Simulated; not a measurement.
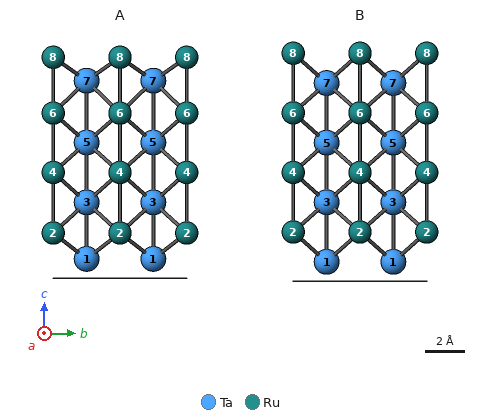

Two geometries of a slab of composition TaRu (cut from the P4/mmm phase), drawn at one scale. One is the start of a relaxation, the other its converged end. A ball-and-stick model of the 2 × 2 repeat of the cell, outlined in the plane, without the vacuum, seen along the a axis.

These are results of an electronic-structure code, DFT PBE, scalar-relativistic, plane waves, PAW, not measurements. Settings: plane-wave cutoff 420 eV; k-point mesh 11 × 10 × 1; occupations gaussian; smearing width 0.1 eV; no spin polarisation; dipole correction; atoms relaxed in a fixed cell; force threshold 0.02 eV/Å; at most 60 steps.

**Which of the two is the end point?**

Structure A is the relaxed one. The slab is the (1 0 0) face of TaRu. Over 5 geometry steps the energy falls by 0.577 eV per cell of the calculation. The largest force component goes from 2.7 to 0.0034 eV/Å. The largest move relative to the layer's centre is that of Ru8, 0.21 Å along the normal (−c). Largest moves by element: Ru 0.21 Å, Ta 0.15 Å. The cell stays as it was. Among the contacts that change: Ru6–Ru8 3.056 → 2.867 Å, Ta7–Ru8 2.757 → 2.589 Å, Ta1–Ta3 3.056 → 2.899 Å, Ta5–Ta7 3.056 → 3.171 Å. Cost: 6.5 min on 2 threads of Arm Neoverse N1 (shared host), peak memory 0.83 GiB.
